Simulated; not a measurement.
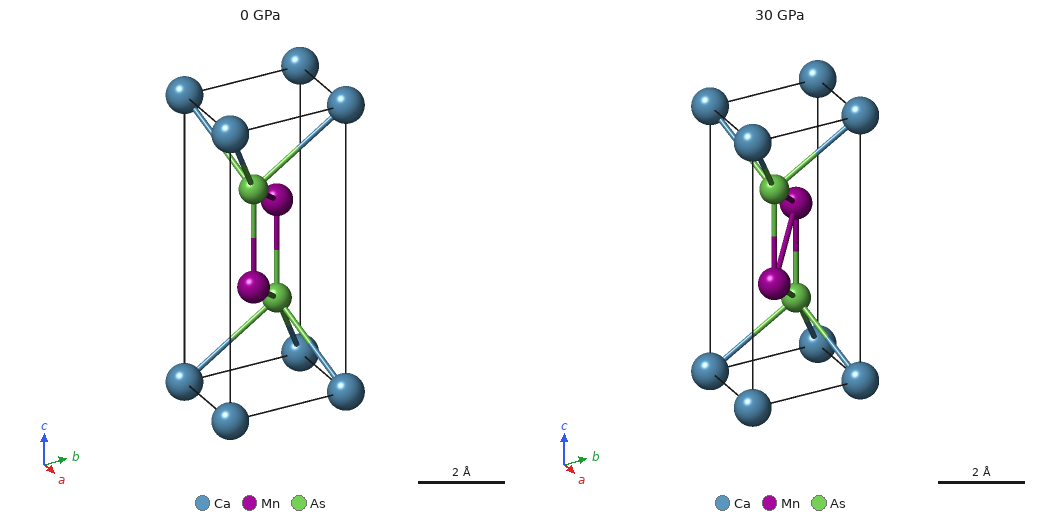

CaMn₂As₂, CaAl₂Si₂ type, space group P-3m1 (No. 164), relaxed (cell and atoms) under a series of hydrostatic pressures; the conventional cell is drawn at the lowest and the highest, to one scale (sticks follow a distance rule). The start was a structure listed in the Materials Project.

Alike in all runs: unnamed code; functional PBEsol; potentials built-in PAW; cutoff 420 eV; k mesh 8 × 8 × 4 on the run's cell of 5 atoms; occupations fermi-dirac, width 0.05 eV; collinear spin, ferromagnetic start; no spin-orbit coupling.

| pressure (GPa) | volume (Å³/atom) | a (Å) | c (Å) | moment (μB/atom) |
| --- | --- | --- | --- | --- |
| 0.0 | 18.077 | 3.886 | 6.910 | 0.88 |
| 2.0 | ? | ? | ? | ? |
| 5.0 | 17.098 | 3.817 | 6.777 | 0.81 |
| 10.0 | 16.348 | 3.761 | 6.673 | 0.75 |
| 20.0 | 15.269 | 3.679 | 6.512 | 0.70 |
| 30.0 | 14.471 | 3.617 | 6.387 | 0.67 |

Q: Fit a third-order Birch-Murnaghan equation to the rows given and use it to fill in the volume that is left out.

A: The fit gives V0 = 18.08 Å³/atom, B0 = 78 GPa and B0′ = 4.9, which puts the volume at 2.0 GPa at 17.65 Å³/atom. The run gave volume 17.648 Å³/atom; a 3.856 Å; c 6.853 Å; moment 0.85 μB/atom.

Q: Which axis yields most up to 30 GPa?

A: The axes shrink nearly alike: a −6.9 %, c −7.6 %, against −19.9 % in volume.

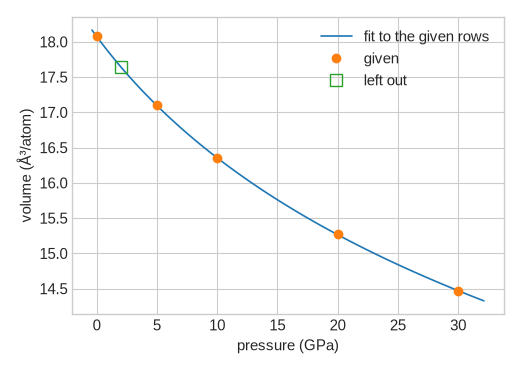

Volume against pressure, with the fit. The structure was kept in its own symmetry, so a change to another phase within this range wouldn't be seen.

Caveat: the plane-wave basis is chosen anew once the cell has moved, so the energies of steps on either side of that aren't comparable; only a ferromagnetic start was run, and an antiferromagnetic order may lie lower in energy.

Run times: 6 timed runs behind this (PBEsol cell relaxation; inputs of 5 atoms) took 1.9 to 2.3 min of wall time each (median 2.1 min), on one thread of Intel Xeon at 2.3 GHz. Launch command: `dft run input.yaml --threads 1 --pin off --max-ram 3584MiB --backend cpu --events-out ev --progress --plain --runs-dir out`. The hosts were shared, so the times are rough. The program was a development build.
